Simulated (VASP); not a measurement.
K2PdBr4, space group P4/mmm (No. 123), a = 7.409 Å, b = 7.409 Å, c = 4.309 Å, α = 90.00°, β = 90.00°, γ = 90.00°

| site | Wyckoff | x | y | z |
| --- | --- | --- | --- | --- |
| Pd | 1a | 0.0000 | 0.0000 | 0.0000 |
| Br | 4j | 0.2332 | 0.7668 | 0.0000 |
| K | 2e | 0.0000 | 0.5000 | 0.5000 |

Origin: an entry of the Crystallography Open Database, as set up for an electronic-structure calculation.

Describe the coordination of Pd.

PdBr4: an essentially ideal square plane (coordination number 4, S = 0.00; next best see-saw, S = 19.0). Bonds: 4 × Pd–Br 2.44 Å. The next neighbour, not counted, lies at 4.29 Å.

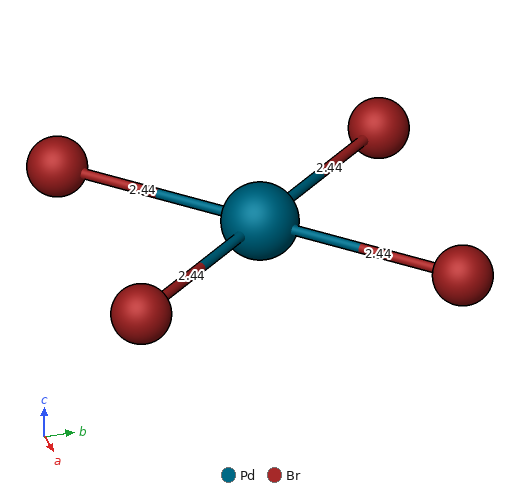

The polyhedron about Pd. The shape measure S (0 to 100) is the computed least-squares distance from an ideal polyhedron; S = 0 means ideal.

The PBE single point behind this (7 atoms in its input) needed 2.4 min of wall time on one MPI rank of Intel Xeon Platinum 8559C (Emerald Rapids). The command was `mpirun -np 1 vasp_std > vasp.out`. The host was shared with other jobs.
